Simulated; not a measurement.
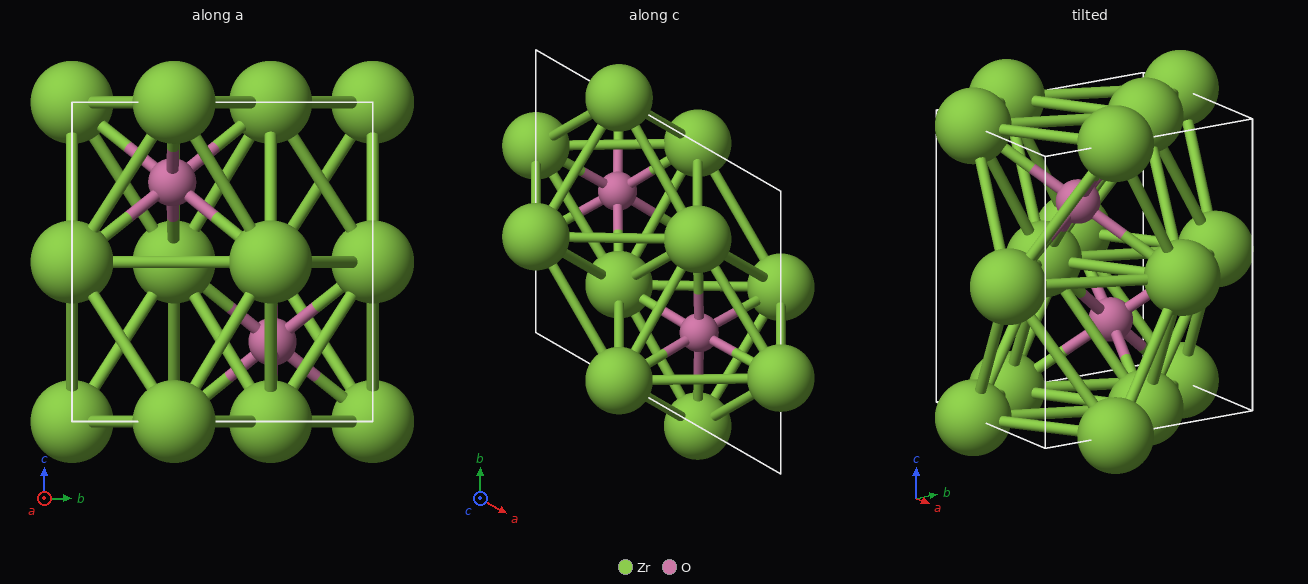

Ball-and-stick drawing of the structure, looking along the a axis, along the c axis and slightly off an axis. The conventional unit cell is outlined; an atom on or near a face, edge or corner is repeated at each equivalent position.

Lattice parameters: a = 5.65 Å, b = 5.65 Å, c = 5.19 Å, α = 90.00°, β = 90.00°, γ = 120.00°.

Question: Count the atoms and give the formula.

Answer: Zr$_{3}$O. The cell holds 6 Zr, 2 O, counting shared atoms by their share.

Question: Determine the space group.

Answer: P6_322 (No. 182), with Zr on 6g and O on 2c.

Provenance: a structure listed in the Materials Project. Earlier steps of the study, as a rule a relaxation of our own, may have changed the cell and positions, so they can lie some per cent off the listed ones. It was the input of a calculation with the program.

Time and hardware: a run of the r2SCAN single point behind this (8 atoms in its input) took 11 s (wall time) on 2 threads of Arm Neoverse V2, with a peak memory of 0.73 GiB. The host was shared with other jobs. The program was a development build.
